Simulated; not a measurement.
# Band-structure calculation, with input and output: MgO

- system: MgO (I4/mmm, 2 atoms in the cell)
- method: DFT, r2SCAN, plane waves, PAW, no spin polarisation

The structure derives from an entry of the Crystallography Open Database. The geometry comes from this level: r2SCAN (a point of a series of strains). It belongs to a series of runs on one base structure; here: uniaxial_y strain +5.3%. Figures and captions count atoms from 1; the log counts them from 0 in places.

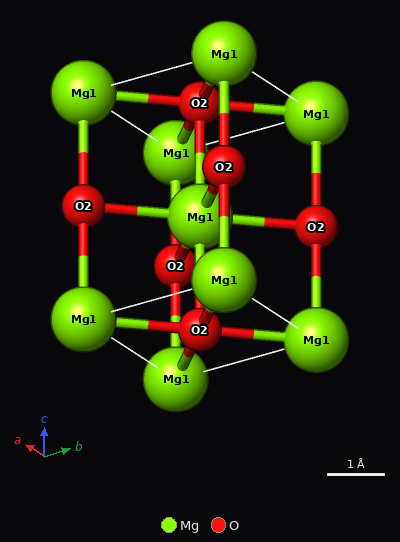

The structure (ball-and-stick view of the cell 2 times as large as that of the calculation, set on its symmetry axes, seen at an oblique angle; atoms are numbered from 1 in the order of the input).

**Results in brief**

- outcome: converged
- space group (tolerance 0.01 Å): I4/mmm (139)
- electrons treated: 16
- free energy: −2498.2940 eV
- Fermi energy: 7.227 eV
- gap on the k-point mesh: 5.09 eV
- pressure: −6.99 GPa
- largest force (length of the vector): under 0.001 eV/Å
- hardware: 4 threads of Arm Neoverse V1, 24 GiB of memory available, shared host
- wall time: 1.4 s (CPU time 4.8 s)
- peak memory: 0.35 GiB

**The input**
```yaml
crystal:
  lattice:
    - [0.0, 2.2137931477, 2.1021680256]
    - [2.1021680256, 0.0, 2.1021680256]
    - [2.1021680256, 2.2137931477, 0.0]
  atoms:
    - { symbol: Mg, position: [0.0, 0.0, 0.0] }
    - { symbol: O, position: [0.5, 0.5, 0.5] }
kpoints:
  mp_grid: { grid: [10, 10, 10] }
  band_path:
    path:
      - [0.0, 0.0, 0.0]
      - [0.5, 0.0, 0.5]
      - [0.625, 0.25, 0.625]
      - [0.375, 0.375, 0.75]
      - [0.5, 0.5, 0.5]
      - [0.5, 0.25, 0.75]
    npoints: 1
hamiltonian:
  xc: r2scan
scf:
  occupations: { method: fixed }
  n_extra_bands: 4
output:
  forces: true
  stress: true
  eigenvalues: true
  write_density: true
  write_potential: true
  elf: true
  volumetric_format: npy
```

Command:
```bash
dft run input.yaml --threads 4 --pin off --max-ram 5529MiB --backend cpu --events-out ev --progress --plain --runs-dir out
```

**Output**
```
scf.n_extra_bands = 4 over 8 filled bands (N_el = 16.0): the run solves 12 bands
Engine: dft, aarch64-unknown-linux-gnu
Pseudopotentials: kind: paw
Pseudopotential: Mg, paw, valence charge 10, recommended cutoff 500 eV (meta_gga), Mg.paw
Pseudopotential: O, paw, valence charge 6, recommended cutoff 500 eV (meta_gga), O.paw
Functional definition: r2SCAN
  parameter k0 = 0.174
  parameter k1 = 0.065
  parameter a1 = 4.9479
  exchange = r2scan_x(k0 = k0, k1 = k1, a1 = a1)
  correlation = r2scan_c
Crystal: 2 atoms, lattice volume = 19.566 Å³
Basis set: ecut = 500 eV, 517 PW (Γ), exchange–correlation on 96×96×96 points (64 copies of the dense FFT grid, shifted against one another)
Bands: 12, of which v1, the nominal top of the filled ones, is band 8 counted from 1 (7 counted from 0)
Symmetry: 16 space group operations
Space group: I4/mmm (ITA 139), of the structure as read, at distance tolerance 2.7e-5 Å
k-points: 102 of 1000
Non-local potential: Mg, projectors of the file, l = 0: 3, l = 1: 2, l = 2: 1
Non-local potential: O, projectors of the file, l = 0: 2, l = 1: 2, l = 2: 1
PAW form: soft (Blöchl's): semilocal exchange-correlation on the pseudo side does not see the compensation charge
PAW frozen core: Mg, regenerated for the run's functional (the file was generated under x = pbe(κ = 0.804, μ = 0.2195149727645171), c = pbe(β = 0.06672455060314922))
PAW frozen core: O, regenerated for the run's functional (the file was generated under x = pbe(κ = 0.804, μ = 0.2195149727645171), c = pbe(β = 0.06672455060314922))
PAW one-centre angular grid: Mg, 302 points (default); XC on 224 Gauss nodes
PAW one-centre angular grid: O, 302 points (default); XC on 160 Gauss nodes
Initial density: superposition of atomic densities (neutral atoms: chi_scale 0, normalization atom), corrected by the library's trained network
Initial wavefunctions: pseudopotential atomic-orbital guess
Functional: x = r2scan, c = r2scan; τ floored in thin density (d = 2e-4 eV/Å³)
SCF iter   1: F=—  HF=-2498.217070 eV  |F-HF|=—  |Δ(HF+E_count)|=         —  Δρ=9.97e-3  dr2=1.21e-2  dr2_τ=6.45e-2  ethr=1.77e-3  ⟨swp⟩=4.7  Hψ=6452  notcnv=0  defer=179
preconditioner: auto → none  [insulator: Δε(μ)=5.034 eV  Ē_g=19.474 eV  n_scr=8 (ndim 8)  ℏωp=23.7 eV  f_vac=0.000  ε∞_Penn≈2.5]
SCF iter   2: F=—  HF=-2498.293955 eV  |F-HF|=—  |Δ(HF+E_count)|=   7.69e-2  Δρ=4.83e-3  dr2=1.65e-3  dr2_τ=3.09e-4  ethr=7.55e-5  ⟨swp⟩=2.8  Hψ=3070  notcnv=0  defer=199
SCF iter   3: F=—  HF=-2498.294030 eV  |F-HF|=—  |Δ(HF+E_count)|=   7.48e-5  Δρ=1.12e-3  dr2=1.88e-4  dr2_τ=2.51e-5  ethr=1.03e-5  ⟨swp⟩=3.0  Hψ=2242  notcnv=0  defer=204
SCF iter   4: F=—  HF=-2498.294014 eV  |F-HF|=—  |Δ(HF+E_count)|=   1.62e-5  Δρ=4.98e-4  dr2=3.23e-5  dr2_τ=4.47e-6  ethr=1.18e-6  ⟨swp⟩=2.0  Hψ=1783  notcnv=0  defer=204
SCF iter   5: F=—  HF=-2498.294006 eV  |F-HF|=—  |Δ(HF+E_count)|=   7.53e-6  Δρ=3.69e-5  dr2=9.11e-8  dr2_τ=3.33e-8  ethr=2.02e-7  ⟨swp⟩=2.0  Hψ=1529  notcnv=0  defer=3
SCF iter   6: F=-2498.294006 eV  HF=-2498.294006 eV  |F-HF|=4.82e-11  |Δ(HF+E_count)|=   1.55e-7  Δρ=8.20e-6  dr2=3.10e-9  dr2_τ=1.09e-9  ethr=5.69e-10  ⟨swp⟩=7.9  Hψ=8105  notcnv=0
SCF 1 converged in 6 iterations: F = -2498.294006 eV  dr2 = 3.10e-9
  greatest PAW one-centre occupation: 1.000 electrons in one spin orbital (limit 2), on the Mg atom at site 0 (counted from 0), in its partial waves of l = 0
```

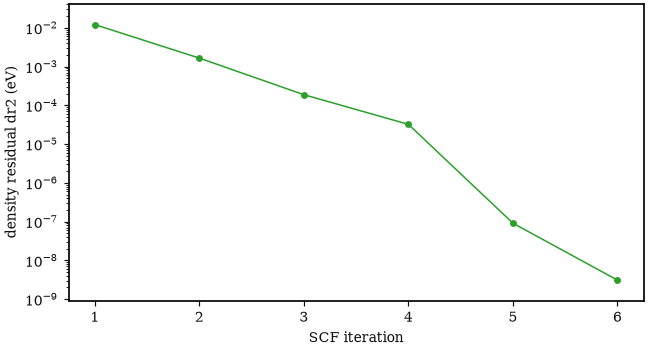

Convergence of the self-consistent field: density residual dr2 against the SCF iteration. The residual falls at every step.

```
NSCF: frozen V_eff on 6 k-points
SCF converged after 6 iterations
Free energy (F): -2498.294006 eV
Harris-Foulkes:  -2498.294006 eV  (|F-HF|=4.82e-11)
Internal energy: -2498.294006 eV  (E = F + TS)
E sigma→0 (E₀):  -2498.294006 eV
Fermi energy:    7.226711 eV
--- Per-component energies (eV) ---
  E_band       = -321.768265
  E_kinetic    = 255.335650
  E_local      = -1636.169318  (includes V_loc(G=0)·N_el)
  E_nonlocal   = 142.463950
  E_hartree    = 567.609615
  E_xc         = -102.819299
  E_vxc        = -148.471457  (∫ρ·V_xc dr)
  E_paw        = -456.057488  (= ΣΔE_a)
  E_vpaw       = -79.815798  (= ΣTr[D̂ρ^β])
  E_aug_tail   = 0.001035  (compensation charges beyond the density's cutoff)
  E_vtau       = 9.669407  (kinetic-family band-sum trace: ∫τ·v_τ [+ j·A + Jᵃ·Aᵃ] dr)
  E_ewald      = -1268.600002
  E_core_change = -0.058149  (= ΣΔE_core)
  E_smearing   = -0.000000  (= −TS)
  E_closure    = 0.000000  (closes the sum)
  Σ components = -2498.294006   (vs F -2498.294006, Δ=0.00e0)
--- Forces (eV/Å), atoms counted from 1 ---
  atom   1  Mg     0.00000000     0.00000000    -0.00000000
  atom   2  O      0.00000000    -0.00000000     0.00000000
  max |Σ_I F_I| component: 2.73e-29 eV/Å
--- Stress (GPa, compression-positive) ---
       -4.509167       0.000000      -0.000000
        0.000000     -11.943063      -0.000000
       -0.000000      -0.000000      -4.509167
  P = ⅓ Tr σ = -6.9871 GPa (-69.871 kbar)
--- Band table (eV; the first three rows and the last of 102) ---
  k-point 0: bands = ["-67.9223", "-33.0285", "-32.9930", "-32.9930", "-10.8172", "7.1239", "7.1239", "7.2267", "12.3196", "23.3856", "23.9254", "23.9254"]
  k-point 1: bands = ["-67.9217", "-33.0311", "-32.9982", "-32.9933", "-10.7183", "6.5395", "7.0692", "7.1235", "12.9336", "22.5010", "23.7856", "24.1742"]
  k-point 2: bands = ["-67.9200", "-33.0404", "-33.0093", "-32.9943", "-10.4483", "5.2785", "6.9296", "6.9331", "14.1473", "20.9839", "24.1352", "24.7327"]
  k-point 101: bands = ["-67.9149", "-33.0845", "-33.0126", "-33.0126", "-9.5402", "3.1758", "5.9977", "5.9977", "17.4993", "17.8510", "20.4915", "27.2672"]
```

**File rho_z.tsv**
```
# z_ang	rho[e/angstrom^3]
# format = dft-planar-average/11
# lattice	0.000000000	2.213793148	2.102168026
# lattice	2.102168026	0.000000000	2.102168026
# lattice	2.102168026	2.213793148	0.000000000
# sites	2
# site	12	0.000000000	0.000000000	0.000000000
# site	8	2.102168026	2.213793148	2.102168026
0.000000	1.699924e0
0.127203	1.577446e0
0.254405	1.263749e0
0.381608	8.877193e-1
0.508811	5.799003e-1
0.636014	4.096261e-1
0.763216	3.747872e-1
0.890419	4.368580e-1
1.017622	5.543703e-1
1.144825	6.917694e-1
1.272027	8.170379e-1
1.399230	9.030530e-1
1.526433	9.333323e-1
1.653636	9.030530e-1
1.780838	8.170379e-1
1.908041	6.917694e-1
2.035244	5.543703e-1
2.162447	4.368580e-1
2.289649	3.747872e-1
2.416852	4.096261e-1
2.544055	5.799003e-1
2.671258	8.877193e-1
2.798460	1.263749e0
2.925663	1.577446e0
```

**File v_z.tsv**
```
# z_ang	v_es[eV]	v_tot[eV]
# format = dft-planar-average/11
# xc	r2scan
# density_cutoff_ev	2000
# datasets	Mg=:simpson_from_first_knot:soft:shift=0	O=:simpson_from_first_knot:soft:shift=0
# lattice	0.000000000	2.213793148	2.102168026
# lattice	2.102168026	0.000000000	2.102168026
# lattice	2.102168026	2.213793148	0.000000000
# sites	2
# site	12	0.000000000	0.000000000	0.000000000
# site	8	2.102168026	2.213793148	2.102168026
0.000000	-2.752125e0	-1.205317e1
0.127203	-2.319738e0	-1.173571e1
0.254405	-1.089567e0	-1.074906e1
0.381608	7.070039e-1	-9.107415e0
0.508811	2.782760e0	-7.141316e0
0.636014	4.655069e0	-5.519804e0
0.763216	5.618266e0	-4.910224e0
0.890419	5.669413e0	-5.366985e0
1.017622	5.266847e0	-6.432231e0
1.144825	4.689284e0	-7.579192e0
1.272027	4.106009e0	-8.537095e0
1.399230	3.682636e0	-9.139556e0
1.526433	3.530551e0	-9.324565e0
1.653636	3.682636e0	-9.139556e0
1.780838	4.106009e0	-8.537095e0
1.908041	4.689284e0	-7.579192e0
2.035244	5.266847e0	-6.432231e0
2.162447	5.669413e0	-5.366985e0
2.289649	5.618266e0	-4.910224e0
2.416852	4.655069e0	-5.519804e0
2.544055	2.782760e0	-7.141316e0
2.671258	7.070039e-1	-9.107415e0
2.798460	-1.089567e0	-1.074906e1
2.925663	-2.319738e0	-1.173571e1
```

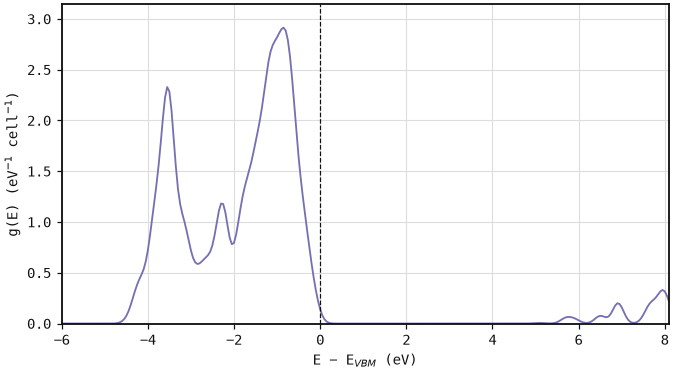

Density of states (the curve is built from the levels of the k mesh with Gaussians 0.3 eV wide, which also blur the band edges), with energies from the valence-band top. There is a gap of 5.09 eV on the k-point mesh. Small ripples come from the finite k-point mesh.

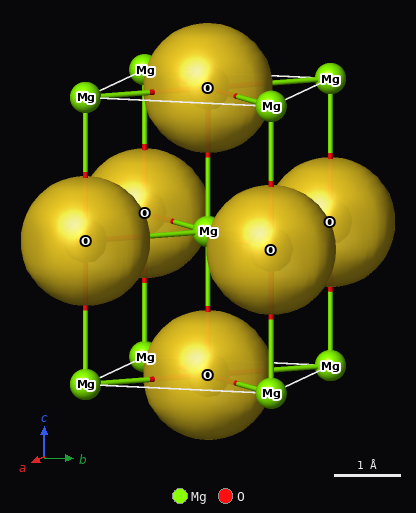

Isosurface of the ELF at 0.65 (yellow), seen slightly off an axis. Only the valence region is drawn (cores and ρ < 0.01 e/Å³ removed). Sticks mark near contacts. The outline is the cell set on symmetry axes. Mg–O (2.21 Å): the ELF is about 0.35 at the midpoint (ionic bonding with no shared pair). The plotted fields are those of the smooth pseudo-waves, so they aren't physical inside the PAW spheres.

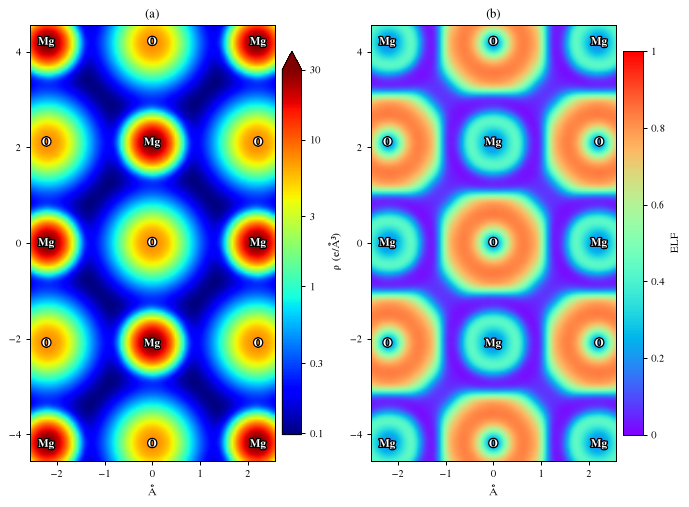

(a) valence electron density; (b) ELF on the (110) plane of the conventional cell. Atoms in the plane: Mg and O. Mg–O (2.21 Å): the density is about 0.27 e/Å³ at the midpoint; the ELF is about 0.35 at the midpoint (ionic bonding with no shared pair). Away from the nuclei the density in this plane falls to 0.1 e/Å³ at its lowest.
